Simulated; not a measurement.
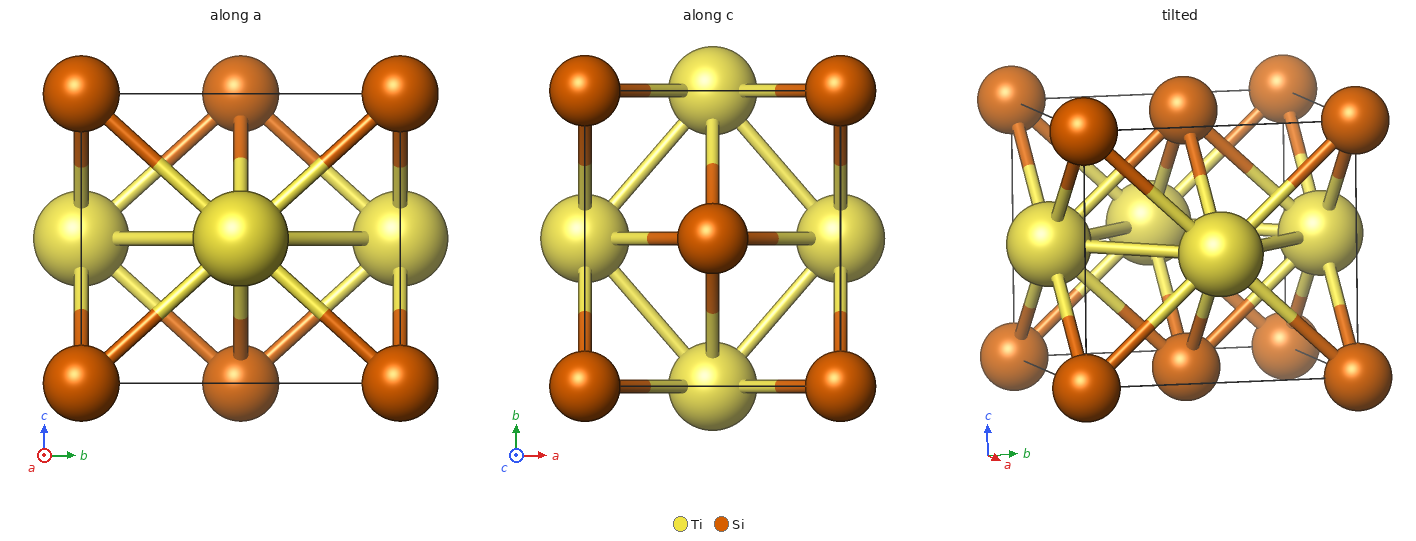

The crystal in a ball-and-stick representation, seen along the a axis, along the c axis and slightly off an axis. The wireframe shows the conventional unit cell. Cell: a = 3.639 Å, b = 4.205 Å, c = 3.819 Å, α = 90.00°, β = 92.15°, γ = 90.00°.

What structure is drawn here?

The stoichiometry is TiSi. The symmetry is that of C2/m (No. 12), on a base-centred monoclinic lattice. One cell contains 2 Ti, 2 Si, 4 atoms in all. Each Ti has eight Si and four Ti in a distorted cuboctahedral arrangement (about 2.6 to 2.8 Å to Si, 2.8 Å to Ti). Si is coordinated by eight Ti in a distorted cubic arrangement at about 2.6 to 2.8 Å. The bonds build a three-dimensional framework.

Starting structure: a structure listed in the Materials Project. The cell was then strained or its atoms displaced on purpose. It was the input of a calculation with the program.

The PBE single point behind this (2 atoms in its input) took 41 s on one thread (processor not recorded). The program was a development build.
